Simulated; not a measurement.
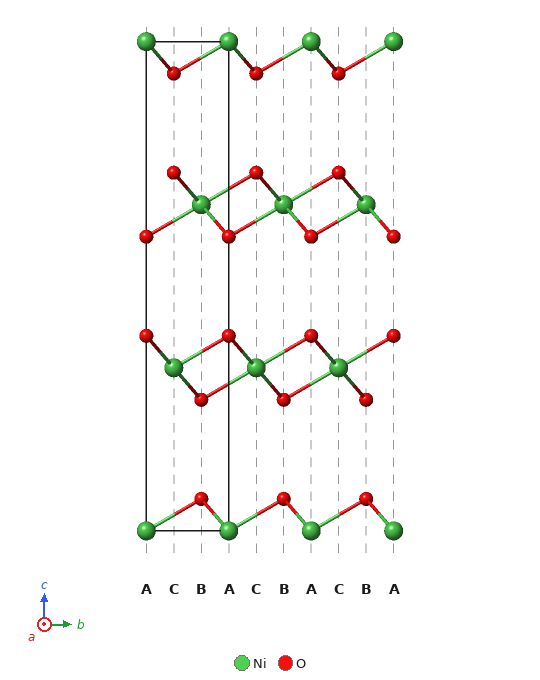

Projection along an edge of the hexagonal mesh, stacking direction c upwards. The dashed lines mark the three columns A (0, 0), B (1/3, 2/3) and C (2/3, 1/3). The sequence starts with the first layer at or above the cell's origin.

NiO₂. Coordinates: coordinates from a relaxation with DFT PBE+D3(BJ), scalar-relativistic, plane waves, PAW.

> List the layers of one repeat.

Ni(A) – O(B) – O(B) – Ni(C) – O(A) – O(A) – Ni(B) – O(C) – O(C) (nine layers in 14.44 Å).

> How are the O layers alone stacked?

O layers alone: BBAACC, a sequence in which some neighbouring layers lie directly above each other.

> Which positions between or in the O layers do the other atoms fill?

Ni: three octahedral sites, counted in one hexagonal cell. Three of the six gaps between O layers are empty, 2.93 Å wide.

> What short polytype symbol fits?

Polytype symbol 3R, the symbol of a layered MX2 polytype (number of slabs in the repeat and lattice).

Cost: a run of the PBE+D3(BJ) cell relaxation behind this (3 atoms in its input) needed 1.8 min (wall time) on 2 threads of Intel Xeon Platinum 8259CL (Skylake/Cascade Lake), with a peak memory of 0.53 GiB. The host was shared with other jobs. The program was a development build.
